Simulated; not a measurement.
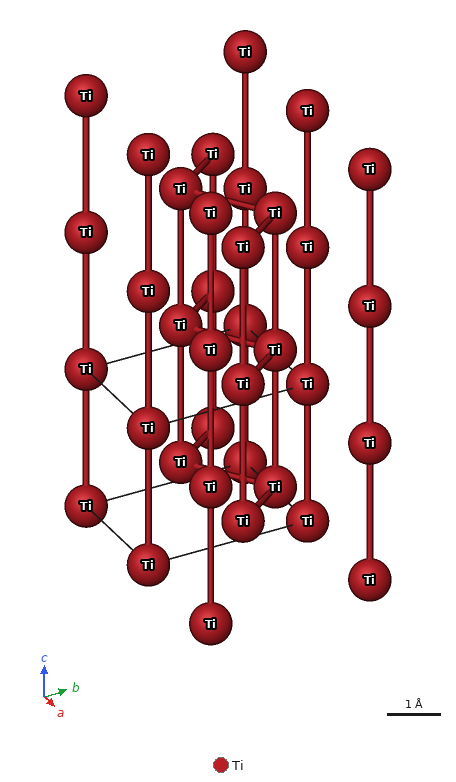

*The structure as given in the input (ball-and-stick view of the cell of the calculation, repeated 2 × 1 × 3, seen slightly off an axis).*

# Ti: geometry relaxation

- system: Ti (P6/mmm, 3 atoms in the cell)
- method: DFT r2SCAN, scalar-relativistic, plane waves, PAW, no spin polarisation

The structure derives from an entry of the Crystallography Open Database. It belongs to a series of runs on one base structure; here: volume × 0.88, shape and atoms relaxed.

What the program printed:
```
Engine: dft, x86_64-unknown-linux-gnu
Pseudopotentials: kind: paw
Pseudopotential: Ti, paw, valence charge 12, recommended cutoff 500 eV (meta_gga), Ti.paw
Functional definition: r2SCAN
  parameter k0 = 0.174
  parameter k1 = 0.065
  parameter a1 = 4.9479
  exchange = r2scan_x(k0 = k0, k1 = k1, a1 = a1)
  correlation = r2scan_c
Crystal: 3 atoms, lattice volume = 44.921 Å³
Basis set: ecut = 500 eV, 1131 PW (Γ), exchange–correlation on 128×128×80 points (64 copies of the dense FFT grid, shifted against one another)
Bands: 22, of which v1, the nominal top of the filled ones, is band 18 counted from 1 (17 counted from 0)
Symmetry: 24 space group operations
Space group: P6/mmm (ITA 191), of the structure as read, at distance tolerance 3.6e-5 Å
k-points: 152 of 2016
Non-local potential: Ti, projectors of the file, l = 0: 3, l = 1: 2, l = 2: 3, l = 3: 1
PAW form: soft (Blöchl's): semilocal exchange-correlation on the pseudo side does not see the compensation charge
PAW frozen core: Ti, regenerated for the run's functional (the file was generated under x = pbe(κ = 0.804, μ = 0.2195149727645171), c = pbe(β = 0.06672455060314922))
PAW one-centre angular grid: Ti, 590 points (default); XC on 160 Gauss nodes
Initial density: superposition of atomic densities (neutral atoms: chi_scale 0, normalization atom), corrected by the library's trained network
Initial wavefunctions: pseudopotential atomic-orbital guess
Functional: x = r2scan, c = r2scan; τ floored in thin density (d = 2e-4 eV/Å³)
SCF iter   1: F=—  HF=-7512.718540 eV  |F-HF|=—  |Δ(HF+E_count)|=         —  Δρ=1.80e-2  dr2=1.28e-1  dr2_τ=4.36e-2  ethr=1.77e-3  ⟨swp⟩=4.1  Hψ=11627  notcnv=0
preconditioner: auto → none  [metal: Δε(μ)=0.029 eV  Ē_g=3.027 eV  σ=0.100 eV  W_gap=0.16  n_scr=8 (ndim 8)  ℏωp=19.2 eV  f_vac=0.000  D(μ)=2.13/eV (n_scr^D=26)  sad-step TF]
SCF iter   2: F=—  HF=-7512.838938 eV  |F-HF|=—  |Δ(HF+E_count)|=   1.20e-1  Δρ=7.56e-3  dr2=2.66e-2  dr2_τ=1.17e-3  ethr=3.56e-4  ⟨swp⟩=2.0  Hψ=7152  notcnv=0
SCF iter   3: F=—  HF=-7512.857835 eV  |F-HF|=—  |Δ(HF+E_count)|=   1.89e-2  Δρ=1.61e-2  dr2=2.42e-1  dr2_τ=6.63e-3  ethr=7.38e-5  ⟨swp⟩=2.7  Hψ=6380  notcnv=0  recentre
SCF iter   4: F=—  HF=-7512.838705 eV  |F-HF|=—  |Δ(HF+E_count)|=   1.91e-2  Δρ=4.60e-3  dr2=1.68e-2  dr2_τ=7.41e-4  ethr=7.38e-5  ⟨swp⟩=2.0  Hψ=4864  notcnv=0
SCF iter   5: F=—  HF=-7512.838550 eV  |F-HF|=—  |Δ(HF+E_count)|=   1.55e-4  Δρ=7.17e-4  dr2=1.05e-4  dr2_τ=1.43e-5  ethr=4.66e-5  ⟨swp⟩=2.0  Hψ=4102  notcnv=0
SCF iter   6: F=—  HF=-7512.838696 eV  |F-HF|=—  |Δ(HF+E_count)|=   1.46e-4  Δρ=2.31e-4  dr2=3.06e-5  dr2_τ=3.22e-6  ethr=2.93e-7  ⟨swp⟩=2.0  Hψ=5645  notcnv=0
SCF iter   7: F=—  HF=-7512.838691 eV  |F-HF|=—  |Δ(HF+E_count)|=   5.15e-6  Δρ=7.41e-5  dr2=2.68e-6  dr2_τ=1.70e-7  ethr=8.49e-8  ⟨swp⟩=2.0  Hψ=4117  notcnv=0
SCF iter   8: F=—  HF=-7512.838691 eV  |F-HF|=—  |Δ(HF+E_count)|=   3.27e-7  Δρ=1.97e-5  dr2=2.11e-7  dr2_τ=4.32e-9  ethr=7.44e-9  ⟨swp⟩=2.0  Hψ=4084  notcnv=0
SCF iter   9: F=-7512.838691 eV  HF=-7512.838691 eV  |F-HF|=6.67e-9  |Δ(HF+E_count)|=   1.19e-8  Δρ=8.56e-6  dr2=3.38e-8  dr2_τ=9.96e-10  ethr=2.78e-10  ⟨swp⟩=3.0  Hψ=9502  notcnv=0
SCF 1 converged in 9 iterations: F = -7512.838691 eV  dr2 = 3.38e-8
  greatest PAW one-centre occupation: 1.001 electrons in one spin orbital (limit 2), on the Ti atom at site 2 (counted from 0), in its partial waves of l = 1
relax step   1: F+E_penalty+E_count = -7512.83869090 eV  Δ(F+E_penalty+E_count) = +0.000e0 eV  max|allowed force component| = 7.401e-17 eV/Å  Δτ_max = 0.0000 Å  P = +18.800 GPa  Ω = 44.921 Å³  fix = [volume]  reactions: volume +18.800 GPa  (9 SCF iters, dr2 threshold 1.00e-7 eV, accepted)
Initial density: handed on by an earlier stage of this run
Initial wavefunctions: those handed on with the density
iter 1 solved again at ethr=1.14e-7 eV; its pass at ethr=3.10e-3 eV (dr2=4.10e-5 eV) is discarded
SCF iter   1: F=—  HF=-7512.838681 eV  |F-HF|=—  |Δ(HF+E_count)|=         —  Δρ=2.47e-4  dr2=4.26e-5  dr2_τ=7.21e-5  ethr=1.14e-7  ⟨swp⟩=2.0  Hψ=19616  notcnv=0
preconditioner: auto → none  [metal: Δε(μ)=0.028 eV  Ē_g=2.961 eV  σ=0.100 eV  W_gap=0.15  n_scr=8 (ndim 8)  ℏωp=19.2 eV  f_vac=0.000  D(μ)=2.37/eV (n_scr^D=26)]
SCF iter   2: F=—  HF=-7512.838824 eV  |F-HF|=—  |Δ(HF+E_count)|=   1.43e-4  Δρ=8.84e-4  dr2=7.25e-4  dr2_τ=2.15e-5  ethr=1.14e-7  ⟨swp⟩=2.1  Hψ=5625  notcnv=0  recentre
SCF iter   3: F=—  HF=-7512.838767 eV  |F-HF|=—  |Δ(HF+E_count)|=   5.72e-5  Δρ=9.47e-5  dr2=6.61e-6  dr2_τ=3.83e-7  ethr=1.14e-7  ⟨swp⟩=2.1  Hψ=4566  notcnv=0
SCF iter   4: F=—  HF=-7512.838767 eV  |F-HF|=—  |Δ(HF+E_count)|=   2.83e-7  Δρ=3.54e-5  dr2=3.00e-7  dr2_τ=2.67e-8  ethr=1.84e-8  ⟨swp⟩=1.9  Hψ=3711  notcnv=0
SCF iter   5: F=-7512.838767 eV  HF=-7512.838767 eV  |F-HF|=1.37e-8  |Δ(HF+E_count)|=   1.80e-7  Δρ=8.60e-6  dr2=1.24e-8  dr2_τ=2.43e-9  ethr=6.08e-10  ⟨swp⟩=4.1  Hψ=10673  notcnv=0
SCF 2 converged in 5 iterations: F = -7512.838767 eV  dr2 = 1.24e-8
relax step   2: F+E_penalty+E_count = -7512.83876695 eV  Δ(F+E_penalty+E_count) = -7.605e-5 eV  max|allowed force component| = 2.961e-16 eV/Å  Δτ_max = 0.0000 Å  P = +18.780 GPa  Ω = 44.921 Å³  energy of the carried Pulay correction = +1.483e-6 eV  fix = [volume]  reactions: volume +18.780 GPa  (5 SCF iters, dr2 threshold 2.19e-7 eV, accepted)
Initial wavefunctions: pseudopotential atomic-orbital guess (no wavefunctions were taken with the density)
iter 1 solved again at ethr=1.29e-8 eV; its pass at ethr=3.10e-3 eV (dr2=4.65e-6 eV) is discarded
SCF iter   1: F=—  HF=-7512.838767 eV  |F-HF|=—  |Δ(HF+E_count)|=         —  Δρ=1.00e-5  dr2=1.38e-8  dr2_τ=1.35e-8  ethr=1.29e-8  ⟨swp⟩=3.0  Hψ=20631  notcnv=0
preconditioner: auto → none  [metal: Δε(μ)=0.029 eV  Ē_g=2.961 eV  σ=0.100 eV  W_gap=0.16  n_scr=8 (ndim 8)  ℏωp=19.2 eV  f_vac=0.000  D(μ)=2.37/eV (n_scr^D=26)]
SCF iter   2: F=—  HF=-7512.838765 eV  |F-HF|=—  |Δ(HF+E_count)|=   2.58e-6  Δρ=5.06e-6  dr2=3.16e-9  dr2_τ=1.15e-9  ethr=3.85e-11  ⟨swp⟩=2.7  Hψ=5869  notcnv=0
SCF iter   3: F=—  HF=-7512.838765 eV  |F-HF|=—  |Δ(HF+E_count)|=   7.02e-9  Δρ=3.84e-6  dr2=1.31e-8  dr2_τ=3.75e-10  ethr=8.79e-12  ⟨swp⟩=2.1  Hψ=5609  notcnv=0  recentre
SCF iter   4: F=—  HF=-7512.838765 eV  |F-HF|=—  |Δ(HF+E_count)|=  9.45e-10  Δρ=1.58e-6  dr2=1.88e-9  dr2_τ=6.89e-11  ethr=8.79e-12  ⟨swp⟩=2.0  Hψ=4305  notcnv=0
SCF iter   5: F=-7512.838765 eV  HF=-7512.838765 eV  |F-HF|=4.55e-12  |Δ(HF+E_count)|=  1.36e-11  Δρ=1.88e-7  dr2=6.17e-12  dr2_τ=5.62e-13  ethr=1.00e-12  ⟨swp⟩=3.0  Hψ=11000  notcnv=0
SCF 3 converged in 5 iterations: F = -7512.838765 eV  dr2 = 6.17e-12
relax step   3: F+E_penalty+E_count = -7512.83876466 eV  Δ(F+E_penalty+E_count) = +2.288e-6 eV  max|allowed force component| = 2.961e-16 eV/Å  Δτ_max = 0.0000 Å  P = +18.780 GPa  Ω = 44.921 Å³  fix = [volume]  reactions: volume +18.780 GPa  stress off target by 2.61e-2 GPa on what of the cell is left free  SCF on the basis re-selected at this cell (its energy is not comparable with the rows above)  (5 SCF iters)
```

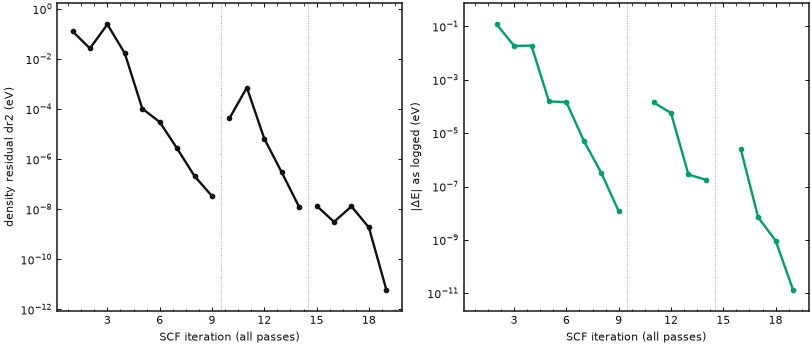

*Convergence of the self-consistent field: density residual dr2 and size of the energy change against the SCF iteration. The dotted lines part the SCF passes of the relaxation: geometry steps, rejected trials and re-solves on a re-selected basis.*

The passes take 9, 5 and 5 iterations.

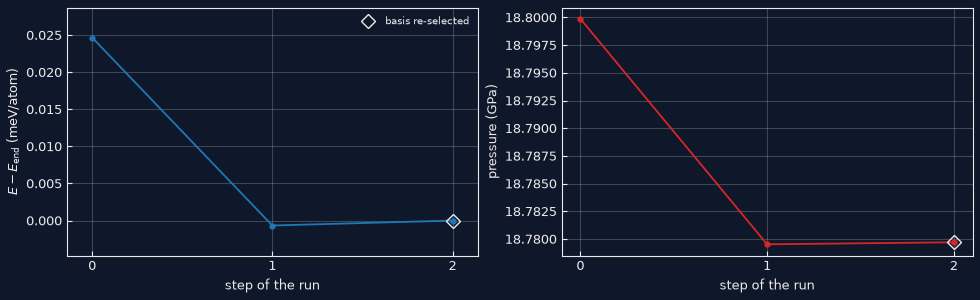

*Progress of the relaxation, step by step (the first geometry is step 0 here and step 1 in the log).*

After 1 geometry step the energy has fallen by next to nothing (0.0 meV per atom). All forces vanish by symmetry, so only the cell relaxes. The pressure goes from 18.80 to 18.78 GPa. The atoms keep their places relative to the cell (all moves are under 0.005 Å). The space group stays P6/mmm (No. 191). A last SCF at the same geometry on a re-selected plane-wave basis shifts the energy by +0.0 meV per atom. (Atoms are counted from 1 in the order of the input.)

```
basis re-selected at this cell: Δ(F+E_penalty+E_count) = +2.288e-6 eV, ΔP = +0.000 GPa vs the last step (what re-selecting the basis moved, of the pressure what is left beyond the Pulay correction that the steps carried, after the strain that the cell walked since its last selection, with what the two solves' SCF thresholds leave and, on support functions, any second-order correction that the steps lacked; it is no measure of the basis error at this ecutwfc). This SCF's stress stands 2.61e-2 GPa from its target on what of the cell is left free (relax.cell.stress_tol is 1.00e-1 GPa) and its largest allowed force component is 2.96e-16 eV/Å (relax.f_tol is 1.00e-2 eV/Å): within both
SCF converged after 5 iterations
Free energy (F): -7512.838765 eV
Harris-Foulkes:  -7512.838765 eV  (|F-HF|=4.55e-12)
Internal energy: -7512.826899 eV  (E = F + TS)
E sigma→0 (E₀):  -7512.832832 eV
Entropy (-TS):   -0.011866 eV (-3.955 meV/atom)
Fermi energy:    15.809819 eV
--- Per-component energies (eV) ---
  E_band       = -419.170768
  E_kinetic    = 830.077971
  E_local      = -2193.571794  (includes V_loc(G=0)·N_el)
  E_nonlocal   = 23.592884
  E_hartree    = 920.680163
  E_xc         = -282.389161
  E_vxc        = -403.908223  (∫ρ·V_xc dr)
  E_paw        = -3172.653729  (= ΣΔE_a)
  E_vpaw       = -544.459429  (= ΣTr[D̂ρ^β])
  E_aug_tail   = 0.000266  (compensation charges beyond the density's cutoff)
  E_vtau       = 27.737238  (kinetic-family band-sum trace: ∫τ·v_τ [+ j·A + Jᵃ·Aᵃ] dr)
  E_ewald      = -3637.803128
  E_core_change = -0.760371  (= ΣΔE_core)
  E_smearing   = -0.011866  (= −TS)
  E_closure    = -0.000000  (closes the sum)
  Σ components = -7512.838765   (vs F -7512.838765, Δ=0.00e0)
--- Forces (eV/Å), atoms counted from 1 ---
  atom   1  Ti    -0.00000000    -0.00000000     0.00000000
  atom   2  Ti    -0.00000000     0.00000000     0.00000000
  atom   3  Ti    -0.00000000    -0.00000000    -0.00000000
  max |Σ_I F_I| component: 2.59e-16 eV/Å
--- Stress (GPa, compression-positive) ---
       18.792755      -0.000000      -0.000000
        0.000000      18.792755      -0.000000
       -0.000000      -0.000000      18.753600
  P = ⅓ Tr σ = 18.7797 GPa (187.797 kbar)
--- Band table (eV; the first three rows and the last of 152) ---
  k-point 0: bands = ["-43.2297", "-42.9646", "-42.7216", "-18.5703", "-18.5703", "-18.5402", "-18.5402", "-18.0457", "-17.7698", "-17.6640", "-17.6445", "-17.6445", "9.0138", "13.3443", "14.9842", "14.9842", "15.0208", "15.0208", "15.8993", "16.7390", "17.4043", "17.4043"]
  k-point 1: bands = ["-43.2230", "-42.9622", "-42.7174", "-18.5653", "-18.5653", "-18.5314", "-18.5314", "-18.0772", "-17.8089", "-17.6954", "-17.6463", "-17.6463", "9.1507", "13.4552", "14.9034", "14.9034", "14.9105", "14.9105", "16.0800", "16.8569", "17.3516", "17.3516"]
  k-point 2: bands = ["-43.2041", "-42.9559", "-42.7057", "-18.5513", "-18.5513", "-18.5064", "-18.5064", "-18.1643", "-17.9181", "-17.7827", "-17.6515", "-17.6515", "9.5485", "13.7551", "14.5900", "14.5900", "14.7097", "14.7097", "16.6066", "17.2071", "17.2897", "17.2897"]
  k-point 151: bands = ["-43.0809", "-42.7840", "-42.7840", "-18.9009", "-18.6010", "-18.6010", "-18.2977", "-18.1695", "-18.1695", "-18.0864", "-18.0864", "-17.5709", "12.5114", "14.1023", "14.1023", "14.3842", "14.3842", "14.5218", "16.5559", "16.5559", "16.7582", "16.7582"]
--- Relaxed structure (2 steps of the walk, 2 accepted, 1 SCFs on fresh bases) ---
  F+E_penalty+E_count = -7512.83876466 eV   max|allowed force component| = 2.961e-16 eV/Å   (the final SCF, on the basis selected at the relaxed cell)
  cell:  # Å, volume = 44.9211 Å³
    - [4.366605955300434, 0.0, 0.0]
    - [-2.183302977650217, 3.781591685606593, 0.0]
    - [0.0, 0.0, 2.720396499614421]
  atoms:
    - { symbol: Ti, position: [-2.884167749653522e-36, 3.5344092675029086e-37, 0.0] }
    - { symbol: Ti, position: [0.3333333333333333, 0.6666666666666666, 0.5] }
    - { symbol: Ti, position: [0.6666666666666665, 0.3333333333333333, 0.5] }
```

Trajectory as extended XYZ (Å, eV, eV/Å), 3 frames, from step=1 to step=3:
```
3
Lattice="4.3695 0.0000 0.0000 -2.1847 3.7841 0.0000 0.0000 0.0000 2.7168" Properties=species:S:1:pos:R:3:forces:R:3 step=1 energy=-7512.83869 pressure_GPa=18.80
Ti    0.0000    0.0000    0.0000    0.0000   0.0000   0.0000
Ti    0.0000    2.5227    1.3584    0.0000   0.0000   0.0000
Ti    2.1847    1.2614    1.3584    0.0000   0.0000   0.0000
3
Lattice="4.3666 0.0000 0.0000 -2.1833 3.7816 0.0000 0.0000 0.0000 2.7204" Properties=species:S:1:pos:R:3:forces:R:3 step=2 energy=-7512.83877 pressure_GPa=18.78
Ti    0.0000    0.0000    0.0000    0.0000   0.0000   0.0000
Ti    0.0000    2.5211    1.3602    0.0000   0.0000   0.0000
Ti    2.1833    1.2605    1.3602    0.0000   0.0000   0.0000
3
Lattice="4.3666 0.0000 0.0000 -2.1833 3.7816 0.0000 0.0000 0.0000 2.7204" Properties=species:S:1:pos:R:3:forces:R:3 step=3 energy=-7512.83877 pressure_GPa=18.78
Ti    0.0000    0.0000    0.0000    0.0000   0.0000   0.0000
Ti    0.0000    2.5211    1.3602    0.0000   0.0000   0.0000
Ti    2.1833    1.2605    1.3602    0.0000   0.0000   0.0000
```

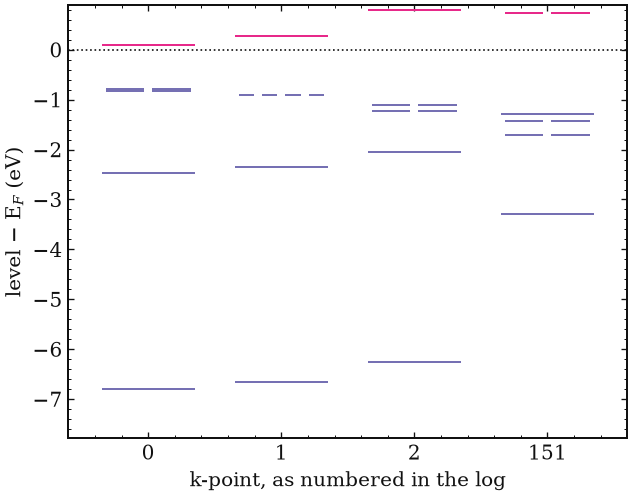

*Kohn–Sham levels near the Fermi level (dotted) at the few k-points that the log prints; levels within 0.02 eV of each other stand side by side.*

The system is metallic on the full mesh.

This output came from the following input.

The input:
```yaml
crystal:
  lattice:
    - [4.3694877342, 0.0, 0.0]
    - [-2.1847438671, 3.7840873794, 0.0]
    - [0.0, 0.0, 2.7168093532]
  atoms:
    - { symbol: Ti, position: [0.0, 0.0, 0.0] }
    - { symbol: Ti, position: [0.3333333333, 0.6666666667, 0.5] }
    - { symbol: Ti, position: [0.6666666667, 0.3333333333, 0.5] }
basis:
  ecutwfc: 500
kpoints:
  mp_grid: { grid: [12, 12, 14] }
hamiltonian:
  xc: r2scan
scf:
  occupations: { method: gaussian, width: 0.1 }
output:
  forces: true
  stress: true
  eigenvalues: true
relax:
  adjacent_minimum: "off"
  f_tol: 0.01
  max_steps: 30
  cell: { stress_tol: 0.1, fix: [volume] }
```

Command:
```bash
dft run input.yaml --threads 1 --pin off --max-ram 2560MiB --backend cpu --events-out ev --progress --plain --runs-dir out
```

Results in brief:

| quantity | value |
| --- | --- |
| outcome | converged |
| space group (tolerance 0.01 Å) | P6/mmm (191) |
| electrons treated | 36 |
| free energy | −7512.8388 eV |
| Fermi energy | 15.810 eV |
| gap on the k-point mesh | none (metallic) |
| pressure | 18.78 GPa |
| final volume | 44.92 Å³ |
| largest force (length of the vector) at the end | under 0.001 eV/Å |
| final cell | a = 4.367 Å, b = 4.367 Å, c = 2.720 Å, α = 90.00°, β = 90.00°, γ = 120.00° |
| hardware | 1 thread of Intel Xeon @ 2.50GHz (Skylake/Cascade Lake), 192 GiB of memory available, shared host |
| wall time | 85 s |
| peak memory | 0.6 GiB |

Remarks:

The cell is under a pressure of 18.8 GPa at this level, so it is not at its volume of zero pressure.
